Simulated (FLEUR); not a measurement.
## Energy of CrBr$_{2}$ along an even scaling of the cell

System: CrBr$_{2}$ (3 atoms in the cell).
Method: Kohn-Sham DFT of a periodic cell, PBEsol, all-electron, spin-polarised (FLEUR MaX-R8.1 (later development tree)).

The 7 runs differ only in the geometry, by an even scaling of the cell at fixed fractional positions. The structure derives from a Materials Project entry.

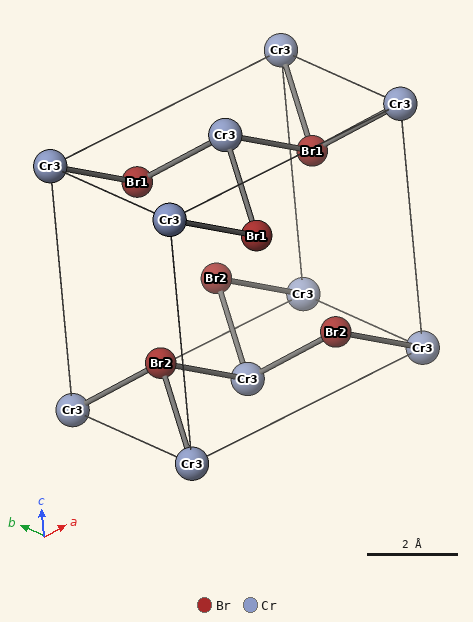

Figure 1. The structure of run 4 (ball-and-stick view of the cell 2 times as large as that of the calculation, set on its symmetry axes, seen at an oblique angle; atoms are numbered from 1 in the order of the input). An atom can appear more than once, as a periodic image.

## Input of run 4
```
<?xml version="1.0" encoding="UTF-8" standalone="no"?>
<fleurInput fleurInputVersion="0.39">
   <comment>
      CrBr2                                                                                               
   </comment>
   <calculationSetup>
      <cutoffs Kmax="4.54" Gmax="14.1" GmaxXC="14.1" numbands="0"/>
      <scfLoop itmax="60" minDistance="0.00001" maxIterBroyd="15" imix="Anderson" alpha="0.05" precondParam="0.0" spinf="2.0" sdNocoIR="T"/>
      <coreElectrons ctail="T" frcor="F" kcrel="0" coretail_lmax="0"/>
      <xcFunctional name="PBEs" relativisticCorrections="F"/>
      <magnetism jspins="2"/>
      <soc l_soc="F" theta="0.0" phi="0.0" spav="F"/>
      <expertModes spex="0" secvar="F"/>
      <geometryOptimization l_f="T" forcealpha="1.0" forcemix="BFGS" epsdisp="0.0005" epsforce="0.0002"/>
      <ldaU l_linMix="F" mixParam="0.05" spinf="1.0"/>
   </calculationSetup>
   <cell>
      <bzIntegration valenceElectrons="48.0" mode="hist" fermiSmearingEnergy="0.00183747">
         <kPointListSelection listName="default-1"/>
         <!-- k-points included here -->
         <xi:include xmlns:xi="http://www.w3.org/2001/XInclude" href="kpts.xml"> </xi:include>
      </bzIntegration>
      <!-- symmetry operations included here -->
      <xi:include xmlns:xi="http://www.w3.org/2001/XInclude" href="sym.xml"> </xi:include>
      <bulkLattice scale="1.0">
         <bravaisMatrix>
            <row-1>    7.0763988372797568    -3.4601924690794528     0.0000000000000000</row-1>
            <row-2>    7.0763988372797568     3.4601924690794528     0.0000000000000000</row-2>
            <row-3>   -1.3735417644871362     0.0000000000000000    12.2188670764528702</row-3>
         </bravaisMatrix>
      </bulkLattice>
   </cell>
   <atomSpecies>
      <species name="Bromine (Br)" element="Br" atomicNumber="35">
         <mtSphere radius="2.16" gridPoints="737" logIncrement="0.017"/>
         <atomicCutoffs lmax="9" lnonsphr="9"/>
         <electronConfig flipSpins="F">
            <coreConfig>(1s1/2) (2s1/2) (2p1/2) (2p3/2) (3s1/2) (3p1/2) (3p3/2)</coreConfig>
            <valenceConfig>(3d3/2) (3d5/2) (4s1/2) (4p1/2) (4p3/2)</valenceConfig>
            <stateOccupation state="(4p1/2)" spinUp="0.833333" spinDown="0.833333"/>
            <stateOccupation state="(4p3/2)" spinUp="1.666667" spinDown="1.666667"/>
         </electronConfig>
         <energyParameters s="4" p="4" d="4" f="4"/>
         <lo type="SCLO" l="2" n="3" eDeriv="0"/>
         <lo type="SCLO" l="2" n="3" eDeriv="1"/>
         <lo type="SCLO" l="0" n="4" eDeriv="2"/>
         <lo type="SCLO" l="1" n="4" eDeriv="2"/>
         <lo type="SCLO" l="3" n="4" eDeriv="2"/>
      </species>
      <species name="Chromium (3.001" element="Cr" atomicNumber="24">
         <mtSphere radius="2.16" gridPoints="737" logIncrement="0.016"/>
         <atomicCutoffs lmax="9" lnonsphr="9"/>
         <electronConfig flipSpins="F">
            <coreConfig>(1s1/2) (2s1/2) (2p1/2) (2p3/2)</coreConfig>
            <valenceConfig>(3s1/2) (3p1/2) (3p3/2) (4s1/2) (3d3/2) (3d5/2)</valenceConfig>
            <stateOccupation state="(4s1/2)" spinUp="0.5" spinDown="0.5"/>
            <stateOccupation state="(3d3/2)" spinUp="1.0005" spinDown="0.9995"/>
            <stateOccupation state="(3d5/2)" spinUp="3.0" spinDown="0.0"/>
         </electronConfig>
         <energyParameters s="4" p="4" d="3" f="4"/>
         <lo type="SCLO" l="0" n="3" eDeriv="0"/>
         <lo type="SCLO" l="1" n="3" eDeriv="0"/>
         <lo type="SCLO" l="1" n="3" eDeriv="1"/>
         <lo type="SCLO" l="2" n="3" eDeriv="2"/>
         <lo type="SCLO" l="3" n="4" eDeriv="2"/>
      </species>
   </atomSpecies>
   <atomGroups>
      <atomGroup species="Bromine (Br)">
         <relPos label="                   1">.3542260000 .3542260000 -.2332280000</relPos>
         <relPos label="                   2">-.3542260000 -.3542260000 .2332280000</relPos>
         <force calculate="T" relaxXYZ="TTT"/>
      </atomGroup>
      <atomGroup species="Chromium (3.001">
         <relPos label="                   3">.0000000000 .0000000000 .0000000000</relPos>
         <force calculate="T" relaxXYZ="TTT"/>
      </atomGroup>
   </atomGroups>
   <output dos="F" band="F" slice="F">
      <checks vchk="F" cdinf="F"/>
      <bandDOS minEnergy="-.5*Htr" maxEnergy="0.5*Htr" sigma="0.015" storeEVData="T"/>
      <vacuumDOS vacdos="F" integ="F" star="F" nstars="0" locx1="0.0" locy1="0.0" locx2="0.0" locy2="0.0" nstm="0" tworkf="0.0"/>
      <unfoldingBand unfoldBand="F" supercellX="1" supercellY="1" supercellZ="1"/>
      <plotting iplot="0" polar="F">
         <plot TwoD="T" vec1="  1.0  0.0  0.0" vec2="  0.0  1.0  0.0" vec3="  0.0  0.0  1.0" zero="  0.0  0.0  0.0" file="plot"/>
      </plotting>
      <chargeDensitySlicing numkpt="0" minEigenval="0.0" maxEigenval="0.0" nnne="0" pallst="F"/>
      <specialOutput eonly="F"/>
      <moessbauerParams electricFieldGradient="T" isomerShift="T" coreHyperfine="T" valenceHyperfine="T"/>
      <magneticCircularDichroism mcd="F" energyLo="-10.0" energyUp="0.0"/>
   </output>
  <!-- We include the file relax.xml here to enable relaxations (see documentation) -->
  <xi:include xmlns:xi="http://www.w3.org/2001/XInclude" href="relax.xml"> <xi:fallback/> </xi:include>
</fleurInput>
```

Command:
```bash
inpgen -f crystal.txt -profile fastHighL; mpirun -n 4 fleur_MPI -pe_per_kpt 1
```

Run 2 has the same physical settings and fractional positions; its lattice vectors (Å) are:
```
   3.694059   -1.806308    0.000000
   3.694059    1.806308    0.000000
  -0.717024    0.000000    6.378558
```

## Results, with one run withheld

```tsv
run	volume per atom (Å³)	free energy per atom, from the lowest run given (meV)	gap on the mesh (eV)
1	27.783	0.00	0.40
2	28.374	?	?
3	28.966	6.80	0.41
4	29.557	14.32	0.41
5	30.148	24.21	0.41
6	30.739	36.14	0.41
7	31.330	49.91	0.41
```

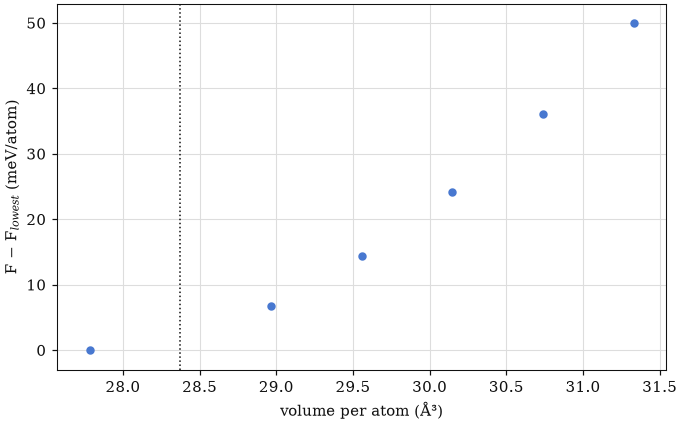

Figure 2. Free energy per atom of the runs given; the dotted line marks run 2.

What should run 2 give?

A cubic polynomial in V^(−2/3) (the Birch–Murnaghan form), fitted to the 6 runs given, misses them by at most 0.01 meV per atom. With x = V^(−2/3) − 0.10424 Å⁻², it reads F = 16.722 − 6770.4 x + 6.7288e+05 x² + 2.4278e+06 x³ (meV per atom). At run 2 it gives 1.90 meV per atom, and the run itself gives 1.91. The fit has no minimum inside this range.

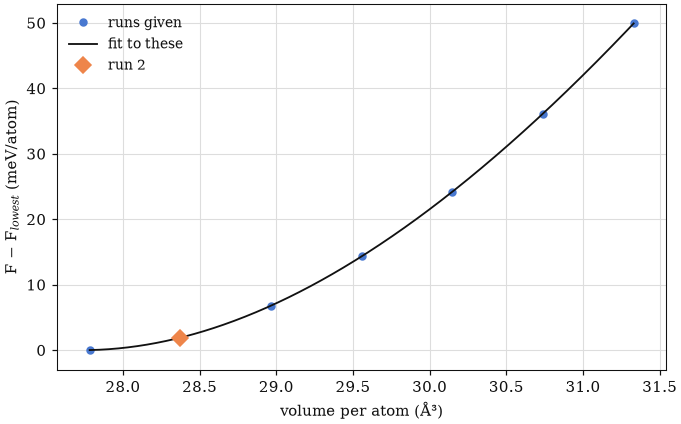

Figure 3. The fit and the withheld run.

## Output (run 2)
```
Welcome to FLEUR        (www.flapw.de)
      MaX-Release 8.1          (www.max-centre.eu)

 ========== k-point set info ==========
 Selected k-point list: default-1
 k-point list type: mesh
 8 x 8 x 4
 Number of k points: 78

 ------------Calculation Setup---------------------------
 Number of MPI-tasks      :            4
 Number of PE/node        :            4
 Number of OMP-threads    :            1
 Using exactly            1  PE per kpt
 k-points in parallel     :            4
 pe's per k-point         :            1
 No of k-point loops      :           19
 Using exactly            1  PE per kpt
 Using exactly            1  PE per kpt
 Using exactly            1  PE per kpt
 Info/Warning             : your k-point parallelism is not fully load-balanced
 Eigenvalue solver        :       lapack
 Number of basis functions:         1027
 Approximate size of matrices (H+S) per k-point:         0.016 GB
 --------------------------------------------------------

 Iteration:     1   Distance:      11.22155342 me/bohr^3

 Iteration:     2   Distance:      10.36054629 me/bohr^3

 Iteration:     3   Distance:      10.66506787 me/bohr^3

 Iteration:     4   Distance:       6.48146675 me/bohr^3

 Iteration:     5   Distance:       1.48609370 me/bohr^3

 Iteration:     6   Distance:       1.13201065 me/bohr^3

 Iteration:     7   Distance:       0.83657131 me/bohr^3

 Iteration:     8   Distance:       0.26926144 me/bohr^3

 Iteration:     9   Distance:       0.11398609 me/bohr^3

 Iteration:    10   Distance:       0.05170795 me/bohr^3

 Iteration:    11   Distance:       0.02640052 me/bohr^3

 Iteration:    12   Distance:       0.00813717 me/bohr^3

 Iteration:    13   Distance:       0.00591619 me/bohr^3

 Iteration:    14   Distance:       0.00160065 me/bohr^3

 Iteration:    15   Distance:       0.00066944 me/bohr^3

 Iteration:    16   Distance:       0.00053847 me/bohr^3

 Iteration:    17   Distance:       0.00037916 me/bohr^3

 Iteration:    18   Distance:       0.00014777 me/bohr^3

 Iteration:    19   Distance:       0.00005781 me/bohr^3

 Iteration:    20   Distance:       0.00002366 me/bohr^3

 Iteration:    21   Distance:       0.00001167 me/bohr^3

 Iteration:    22   Distance:       0.00000489 me/bohr^3

 ********************************************************************
 Run finished successfully
 Stop message:
   all done
 ********************************************************************
```

Wall-clock times with 3 atoms in the input: PBEsol equation of state (6 runs), 4.7 to 6 min each; PBEsol single point, 8.1 min. They ran on 4 MPI ranks of Intel Xeon Platinum 8488C (Sapphire Rapids). Each time covers all that its run computed. The hosts were shared, so the times are rough.
